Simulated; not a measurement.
# TaAl₂₃O₃₆: geometry relaxation (part 4 of 4)

TaAl₂₃O₃₆ (defect cell, 60 atoms in the cell); DFT PBE, scalar-relativistic, plane waves, PAW, spin-polarised; cutoff 420 eV, 2×2×1 k-mesh, Gaussian smearing of 0.05 eV, collinear spins. The structure derives from a Materials Project entry.

Trajectory as extended XYZ, continued:
```
60
Lattice="-3.0017 -5.1991 -0.0000 7.5042 -2.5995 0.0000 0.0000 1.7330 11.5334" Properties=species:S:1:pos:R:3:forces:R:3 step=2 energy=-42801.90709
Ta   -0.0020   -1.7158    2.3977   -0.0571  -0.4997  -1.0742
Al   -1.4864   -4.3326    2.4097    0.0179  -0.0456   0.1254
Al    1.5271   -4.3374    2.4623   -0.3949  -0.5307  -0.4136
Al    0.0015   -3.4708    8.1950    0.0072   0.0009   0.0832
Al    3.0479   -1.7742    2.4327    0.0157   0.6884  -0.1145
Al    1.5041   -0.8680    8.1953   -0.0239   0.0189   0.0561
Al    5.9648   -1.6682    2.4281    0.2485  -0.3784  -0.1306
Al    4.5022   -0.8690    8.1943   -0.0076   0.0196   0.0445
Al    4.4627   -4.3144    2.4051    0.1528  -0.1868   0.1804
Al    3.0045   -3.4670    8.1982   -0.0223  -0.0013   0.0356
Al    6.0012   -3.4667    8.1985    0.0461   0.0179   0.0465
Al    4.5032   -6.0629    8.2031    0.0002  -0.0561   0.0363
Al   -0.0004   -0.0014    5.3438   -0.0182   0.8288   0.0441
Al   -1.5043   -2.6064    5.3343    0.1475   0.1509   0.0266
Al    1.5063   -2.6097    5.3263   -0.1916   0.2248   0.1317
Al    0.0030   -1.7341   11.0437    0.0482   0.1710   0.1075
Al   -0.0020   -5.2060    5.3133   -0.0136  -0.0299  -0.1125
Al    1.5058    0.8699   11.0543   -0.1647  -0.1527  -0.0546
Al    3.0030   -5.2032    5.3304    0.0267   0.0076   0.0496
Al    1.5030   -4.3318   11.0515   -0.1027  -0.0037   0.0197
Al    4.5064   -2.6045    5.3212   -0.0197   0.0004  -0.0180
Al    3.0006   -1.7320   11.0605    0.0114   0.0503  -0.0498
Al    5.9995   -1.7300   11.0523    0.2264  -0.1193   0.1140
Al    4.5027   -4.3302   11.0718   -0.0007   0.0028   0.0495
O    -0.0002   -1.6977    5.2993    0.1193  -1.2989  -0.2274
O    -1.5039   -4.3375    5.2846    0.1051  -0.0376   0.0874
O     1.5005   -4.3396    5.2812   -0.0964  -0.0202   0.1456
O     0.0033   -3.4649   11.0165    0.1307  -0.0656  -0.2197
O     3.0033   -1.7408    5.2768    0.0173   0.0392   0.1084
O     1.5036   -0.8652   11.0376    0.0873  -0.0682  -0.0545
O     6.0060   -1.7363    5.2876   -0.0592   0.0138   0.0707
O     4.5002   -0.8661   11.0294   -0.2151   0.0584  -0.1638
O     4.5037   -4.3370    5.2925   -0.0645   0.0694   0.0422
O     3.0033   -3.4638   11.0428    0.0108   0.0531  -0.0208
O     6.0036   -3.4658   11.0512   -0.0449  -0.1028  -0.0146
O     4.5027   -6.0623   11.0533   -0.0113   0.1256  -0.0218
O     0.0002    0.0031    7.2519   -0.0047   0.0347  -0.2787
O    -1.4985   -2.6021    7.2423   -0.0185   0.0065  -0.2192
O     1.5018   -2.6032    7.2366    0.0000   0.0040  -0.2079
O     0.0350   -3.5627    1.4363   -0.1753  -0.8489   0.0524
O     3.0030   -0.0033    7.2280   -0.0170  -0.0144  -0.0342
O     1.5839   -0.8406    1.4213    1.0087   0.5638   0.2033
O     3.0024   -5.2001    7.2403    0.0257   0.0006  -0.1516
O     1.5114   -6.0728    1.4274    0.0511   0.0855   0.7166
O     4.5024   -2.6011    7.2339    0.0113  -0.0140  -0.0570
O     2.9807   -3.4532    1.4577    0.2687  -0.2642   0.0408
O     5.9023   -3.4132    1.4356   -0.9067   0.5428  -0.0436
O     4.5022   -6.0529    1.4686   -0.0820   0.1540  -0.2438
O    -0.0243    0.0682    3.3462    0.1103   1.4913   0.5310
O    -1.5542   -2.6293    3.3855   -0.9474  -0.5420   0.0711
O     1.5729   -2.6618    3.3707    0.8568  -0.2824   0.4890
O     0.0010   -1.7340    9.1010   -0.0151   0.0290   0.1842
O    -0.0056   -5.2054    3.3571    0.1836  -0.1579   0.1814
O    -1.5003   -4.3347    9.1083   -0.0061   0.0213   0.0967
O     2.9926   -5.1978    3.3816   -0.0602   0.1300  -0.4774
O     1.5031   -4.3352    9.1055    0.0350   0.0092   0.0631
O     4.5197   -2.6063    3.3641   -0.2147   0.1434  -0.0027
O     3.0030   -1.7343    9.1104   -0.0252  -0.0219   0.0001
O     6.0033   -1.7336    9.1079   -0.0047  -0.0021   0.1840
O     4.5032   -4.3312    9.1189    0.0151  -0.0121  -0.0115
60
Lattice="-3.0017 -5.1991 -0.0000 7.5042 -2.5995 0.0000 0.0000 1.7330 11.5334" Properties=species:S:1:pos:R:3:forces:R:3 step=3 energy=-42802.17370
Ta   -0.0012   -1.7302    2.2652    0.1095  -0.0901   0.8268
Al   -1.4868   -4.3411    2.4410   -0.0146   0.0201   0.3361
Al    1.5223   -4.3720    2.4342    0.3013  -0.2334   0.4266
Al   -0.0062   -3.4621    8.2065    0.0732   0.0587  -0.2694
Al    3.0574   -1.7398    2.4427    0.3015  -0.1111   0.4161
Al    1.4904   -0.8622    8.1968   -0.0324  -0.0877  -0.2960
Al    5.9773   -1.6875    2.4215   -0.1621   0.3350   0.2518
Al    4.5057   -0.8702    8.2057   -0.0324   0.0691  -0.1077
Al    4.4496   -4.3219    2.4218   -0.5015   0.0017   0.1650
Al    3.0075   -3.4679    8.2036   -0.1058   0.0091  -0.1502
Al    6.0087   -3.4663    8.2024    0.0825  -0.0616  -0.1661
Al    4.5062   -6.0703    8.2048    0.0134   0.0051  -0.2348
Al    0.0017    0.0082    5.3063    0.0335  -0.0779   0.0217
Al   -1.5090   -2.5960    5.3041    0.0835  -0.1210   0.0971
Al    1.5049   -2.6009    5.3216    0.0841  -0.1330  -0.0769
Al    0.0019   -1.7400   11.0733    0.0113   0.1917  -0.1368
Al    0.0094   -5.2010    5.3362    0.1406  -0.0696  -0.1043
Al    1.5079    0.8650   11.0747   -0.1618  -0.1012  -0.0775
Al    3.0067   -5.2006    5.3328   -0.1509   0.0794  -0.2838
Al    1.5001   -4.3340   11.0512    0.1252   0.0162   0.1893
Al    4.4996   -2.5979    5.3338   -0.1873   0.1138  -0.2993
Al    3.0026   -1.7352   11.0510    0.0343  -0.1094   0.2826
Al    5.9975   -1.7300   11.0820    0.0946  -0.0421   0.0054
Al    4.4960   -4.3292   11.0704   -0.1234   0.0784   0.1540
O     0.0004   -1.7399    5.1993   -0.1299   0.3108  -0.0978
O    -1.4912   -4.3284    5.2774   -0.1815  -0.0018   0.0102
O     1.5139   -4.3295    5.3186   -0.0109  -0.0552   0.2041
O     0.0100   -3.4747   10.9693   -0.1142   0.0654  -0.0306
O     2.9965   -1.7381    5.3370    0.0259   0.0696   0.2026
O     1.5069   -0.8704   11.0673   -0.0707   0.0270  -0.0172
O     5.9982   -1.7308    5.2738    0.1543  -0.1087   0.1132
O     4.4892   -0.8581   10.9916    0.1221  -0.0489  -0.1189
O     4.4994   -4.3294    5.2816    0.1323  -0.0229   0.0849
O     2.9904   -3.4641   11.0232    0.0301  -0.0383  -0.1742
O     6.0017   -3.4695   11.0891    0.0287   0.0035   0.0287
O     4.5071   -6.0638   11.0903    0.0121  -0.0278   0.0033
O    -0.0037   -0.0171    7.2005    0.0011   0.1019   0.2589
O    -1.4842   -2.5894    7.2189   -0.1156  -0.0394   0.1431
O     1.4598   -2.5805    7.2273    0.1588  -0.0699   0.1604
O     0.0292   -3.6715    1.4748   -0.1407   0.3784  -0.5154
O     2.9894    0.0097    7.2378    0.0745  -0.0489   0.2258
O     1.7034   -0.8036    1.4760   -0.4432   0.0564  -0.4915
O     3.0275   -5.2146    7.2385   -0.0602   0.0421   0.1119
O     1.5161   -6.0673    1.4665   -0.1208   0.0179  -0.3759
O     4.5181   -2.6075    7.2456   -0.0771   0.0337   0.1234
O     3.0127   -3.4825    1.4437   -0.1179   0.1429  -0.2265
O     5.7974   -3.3472    1.4691    0.6059  -0.2748  -0.4492
O     4.4554   -6.0341    1.4284    0.2660  -0.2377   0.0237
O    -0.0067    0.1243    3.3296   -0.0025  -0.2252  -0.0298
O    -1.6117   -2.6464    3.3238    0.1428   0.0809   0.0450
O     1.6303   -2.6762    3.3585   -0.4038   0.2329  -0.2098
O    -0.0104   -1.7093    9.1229    0.0269  -0.0726   0.1307
O     0.0573   -5.2347    3.4417   -0.3396   0.2425  -0.5842
O    -1.5286   -4.3359    9.1081    0.1009   0.0108   0.1895
O     2.9887   -5.1867    3.3539    0.0809  -0.1590   0.1637
O     1.5177   -4.3304    9.0838   -0.0554  -0.0520   0.1959
O     4.4634   -2.5743    3.3998    0.4523  -0.1969  -0.1637
O     2.9818   -1.7367    9.1009    0.1332   0.0142   0.1045
O     6.0242   -1.7465    9.1288   -0.0897   0.0703   0.0301
O     4.5222   -4.3427    9.1320   -0.0925   0.0394  -0.0389
60
Lattice="-3.0017 -5.1991 -0.0000 7.5042 -2.5995 0.0000 0.0000 1.7330 11.5334" Properties=species:S:1:pos:R:3:forces:R:3 step=4 energy=-42802.32336
Ta    0.0013   -1.7344    2.3236    0.0532  -0.0233  -0.0692
Al   -1.4930   -4.3372    2.4431   -0.0320   0.0143  -0.0940
Al    1.5213   -4.3756    2.4412   -0.0248   0.0372  -0.0887
Al    0.0010   -3.4650    8.1964   -0.0012  -0.0137   0.1494
Al    3.0611   -1.7366    2.4456   -0.0287  -0.0031  -0.0758
Al    1.4980   -0.8667    8.1870    0.0122   0.0081   0.1339
Al    5.9814   -1.6896    2.4289    0.0650  -0.0345  -0.1076
Al    4.5026   -0.8662    8.2010    0.0169  -0.0225   0.1094
Al    4.4443   -4.3258    2.4262    0.0139  -0.0362  -0.1120
Al    3.0018   -3.4661    8.1977    0.0468  -0.0161   0.1095
Al    6.0063   -3.4664    8.1964   -0.0443   0.0184   0.1134
Al    4.5038   -6.0675    8.1954   -0.0257   0.0251   0.1226
Al    0.0000    0.0085    5.3224   -0.0105   0.0197   0.0033
Al   -1.5080   -2.6008    5.3206   -0.0150  -0.0076   0.0188
Al    1.5047   -2.6030    5.3208   -0.0129   0.0123  -0.0203
Al    0.0029   -1.7347   11.0551   -0.0140   0.0369  -0.0333
Al    0.0057   -5.2008    5.3248   -0.0357   0.0126  -0.0066
Al    1.5046    0.8636   11.0589   -0.0373  -0.0021  -0.0175
Al    3.0010   -5.1980    5.3249    0.0402  -0.0275  -0.0011
Al    1.5007   -4.3337   11.0576   -0.0303   0.0055  -0.0117
Al    4.4978   -2.5954    5.3201    0.0443  -0.0148  -0.0043
Al    3.0074   -1.7367   11.0629    0.0110   0.0081   0.0404
Al    6.0051   -1.7332   11.0700    0.0627  -0.0275   0.0001
Al    4.4957   -4.3300   11.0741    0.0193  -0.0186   0.0269
O    -0.0027   -1.7308    5.2215    0.0298  -0.0352  -0.0116
O    -1.4961   -4.3325    5.2980    0.0318  -0.0216  -0.0099
O     1.5040   -4.3326    5.3132    0.0026   0.0032   0.0230
O     0.0067   -3.4710   10.9716    0.0328  -0.0096   0.0109
O     2.9978   -1.7325    5.3164    0.0008   0.0057   0.0214
O     1.5094   -0.8711   11.0575   -0.0072  -0.0051   0.0285
O     6.0010   -1.7317    5.2966   -0.0309   0.0099  -0.0102
O     4.4993   -0.8623   10.9999   -0.0265   0.0199  -0.0045
O     4.5004   -4.3288    5.2943   -0.0403   0.0262  -0.0156
O     2.9952   -3.4664   11.0278   -0.0137   0.0048  -0.0017
O     6.0000   -3.4706   11.0700    0.0140   0.0125   0.0128
O     4.5074   -6.0624   11.0699   -0.0133  -0.0027  -0.0020
O    -0.0019   -0.0102    7.2230    0.0103   0.0077  -0.0852
O    -1.4909   -2.5933    7.2308   -0.0024  -0.0115  -0.0995
O     1.4814   -2.5893    7.2305    0.0152  -0.0088  -0.0874
O     0.0182   -3.6359    1.4436    0.0255   0.0187   0.0556
O     2.9992    0.0020    7.2424   -0.0005   0.0018  -0.0756
O     1.6634   -0.7997    1.4466   -0.0023  -0.0535   0.0582
O     3.0131   -5.2047    7.2387   -0.0111   0.0071  -0.0795
O     1.5121   -6.0667    1.4554   -0.0071   0.0050   0.0792
O     4.5052   -2.6011    7.2428   -0.0022   0.0016  -0.0814
O     3.0093   -3.4765    1.4471   -0.0146   0.0062   0.0558
O     5.8514   -3.3760    1.4482   -0.1296   0.0430  -0.0185
O     4.4793   -6.0544    1.4403   -0.0167   0.0153   0.0664
O    -0.0086    0.1191    3.3546   -0.0106   0.0415   0.0518
O    -1.6168   -2.6485    3.3531   -0.0341   0.0042   0.0256
O     1.6183   -2.6671    3.3593    0.1339  -0.0596   0.0939
O    -0.0032   -1.7180    9.1173    0.0088  -0.0074  -0.0620
O     0.0195   -5.2091    3.3990    0.0247  -0.0041   0.0544
O    -1.5168   -4.3363    9.1104    0.0100  -0.0038  -0.0501
O     2.9855   -5.1985    3.3631   -0.0224   0.0046   0.0536
O     1.5128   -4.3321    9.0996   -0.0151   0.0129  -0.0667
O     4.5021   -2.5877    3.3794    0.0032   0.0148   0.0666
O     2.9944   -1.7371    9.1114   -0.0222   0.0100  -0.0657
O     6.0155   -1.7394    9.1216   -0.0041  -0.0026  -0.0511
O     4.5099   -4.3370    9.1236    0.0095  -0.0020  -0.0673
60
Lattice="-3.0017 -5.1991 -0.0000 7.5042 -2.5995 0.0000 0.0000 1.7330 11.5334" Properties=species:S:1:pos:R:3:forces:R:3 step=5 energy=-42802.32921
Ta    0.0038   -1.7359    2.3279   -0.0034  -0.0061  -0.0165
Al   -1.4949   -4.3360    2.4389    0.0137  -0.0088   0.0177
Al    1.5218   -4.3745    2.4408   -0.0083  -0.0086   0.0118
Al    0.0008   -3.4651    8.2004    0.0074  -0.0070   0.0037
Al    3.0632   -1.7367    2.4470    0.0005   0.0101   0.0104
Al    1.4987   -0.8661    8.1903    0.0086  -0.0021  -0.0021
Al    5.9833   -1.6926    2.4229   -0.0070   0.0032   0.0114
Al    4.5022   -0.8666    8.2048   -0.0005   0.0004  -0.0099
Al    4.4433   -4.3279    2.4216    0.0008   0.0004   0.0100
Al    3.0036   -3.4660    8.2004    0.0042  -0.0028  -0.0083
Al    6.0043   -3.4654    8.1973   -0.0110   0.0047  -0.0057
Al    4.5024   -6.0664    8.1985   -0.0089   0.0083  -0.0093
Al    0.0005    0.0070    5.3213   -0.0033   0.0024   0.0279
Al   -1.5090   -2.6015    5.3200   -0.0049  -0.0023   0.0276
Al    1.5078   -2.6037    5.3212    0.0063  -0.0054   0.0137
Al    0.0014   -1.7326   11.0520    0.0068  -0.0042  -0.0163
Al    0.0061   -5.1997    5.3259    0.0052  -0.0026   0.0044
Al    1.5022    0.8636   11.0596    0.0035  -0.0017  -0.0092
Al    3.0027   -5.1997    5.3231   -0.0077   0.0017   0.0046
Al    1.4982   -4.3322   11.0581   -0.0075   0.0044  -0.0073
Al    4.4998   -2.5952    5.3182   -0.0019   0.0027  -0.0001
Al    3.0069   -1.7360   11.0683   -0.0024   0.0052   0.0038
Al    6.0046   -1.7331   11.0703    0.0072  -0.0051   0.0049
Al    4.4950   -4.3299   11.0754    0.0028  -0.0014  -0.0029
O    -0.0011   -1.7341    5.2131   -0.0035   0.0075   0.0095
O    -1.4955   -4.3336    5.2938   -0.0037   0.0024  -0.0086
O     1.5056   -4.3337    5.3178    0.0080  -0.0001  -0.0007
O     0.0046   -3.4695   10.9736    0.0012   0.0012   0.0081
O     3.0003   -1.7311    5.3208    0.0003   0.0002   0.0012
O     1.5082   -0.8709   11.0591    0.0016  -0.0019   0.0099
O     6.0019   -1.7323    5.2965    0.0044  -0.0031  -0.0081
O     4.4975   -0.8605   10.9970   -0.0052  -0.0005  -0.0024
O     4.4993   -4.3278    5.2927    0.0053  -0.0014  -0.0118
O     2.9939   -3.4660   11.0266    0.0021   0.0026   0.0006
O     5.9992   -3.4700   11.0713   -0.0014  -0.0027   0.0084
O     4.5059   -6.0621   11.0704    0.0025   0.0016   0.0031
O    -0.0011   -0.0105    7.2194    0.0014  -0.0021  -0.0016
O    -1.4913   -2.5940    7.2263    0.0003   0.0008  -0.0051
O     1.4815   -2.5885    7.2280    0.0018   0.0008  -0.0028
O     0.0201   -3.6341    1.4468   -0.0043   0.0096  -0.0152
O     2.9974    0.0037    7.2419    0.0019  -0.0009  -0.0028
O     1.6647   -0.8043    1.4511   -0.0002   0.0018  -0.0079
O     3.0137   -5.2051    7.2378   -0.0009   0.0006   0.0024
O     1.5111   -6.0661    1.4570    0.0067  -0.0017  -0.0046
O     4.5062   -2.6016    7.2411    0.0008   0.0016   0.0029
O     3.0077   -3.4767    1.4489    0.0046   0.0007  -0.0113
O     5.8438   -3.3762    1.4457    0.0019  -0.0089  -0.0075
O     4.4769   -6.0552    1.4399    0.0052   0.0023   0.0044
O    -0.0094    0.1205    3.3541    0.0046   0.0012  -0.0112
O    -1.6202   -2.6474    3.3507   -0.0104  -0.0032  -0.0132
O     1.6305   -2.6709    3.3661   -0.0004   0.0081  -0.0309
O    -0.0041   -1.7177    9.1149    0.0000  -0.0004   0.0130
O     0.0234   -5.2082    3.4017   -0.0107   0.0024  -0.0180
O    -1.5177   -4.3354    9.1103   -0.0025   0.0002   0.0109
O     2.9857   -5.2005    3.3629   -0.0093   0.0050  -0.0035
O     1.5112   -4.3297    9.0976    0.0018  -0.0025   0.0136
O     4.5047   -2.5866    3.3809   -0.0035  -0.0034  -0.0049
O     2.9924   -1.7360    9.1099    0.0025  -0.0032   0.0101
O     6.0152   -1.7401    9.1208   -0.0010   0.0030   0.0088
O     4.5114   -4.3369    9.1225   -0.0028  -0.0024   0.0013
```

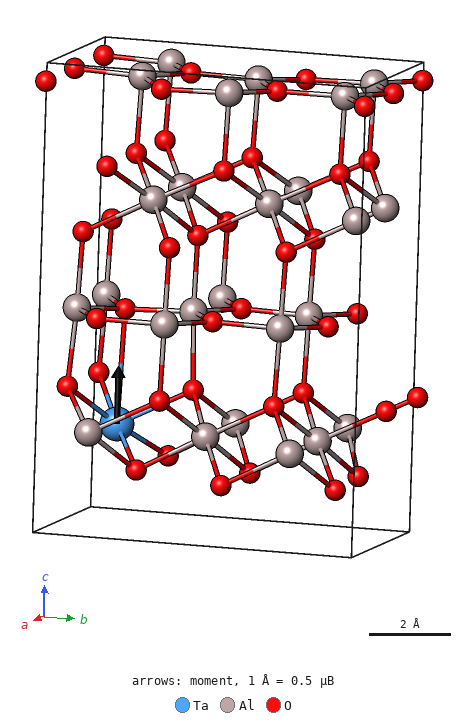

*Magnetic moments of the sites as black arrows (ball-and-stick view of the cell of the calculation, seen slightly off an axis); small moments hardly show. The run is collinear, so the axis drawn is arbitrary.*

Site moments: Ta1 (0.73 μB). They are counted near the atoms and needn't add up to the moment of the cell. Atoms are counted from 1 in the order of the input.

The run behind this (60 atoms in its input) took 2.5 min (wall time) on 4 threads of Arm Neoverse V1, with a peak memory of 2.5 GiB. The command was `dft run input.yaml --threads 4 --pin off --max-ram 10240MiB --backend cpu --events-out ev --progress --plain --runs-dir out`. The host was shared, and the program was a development build.
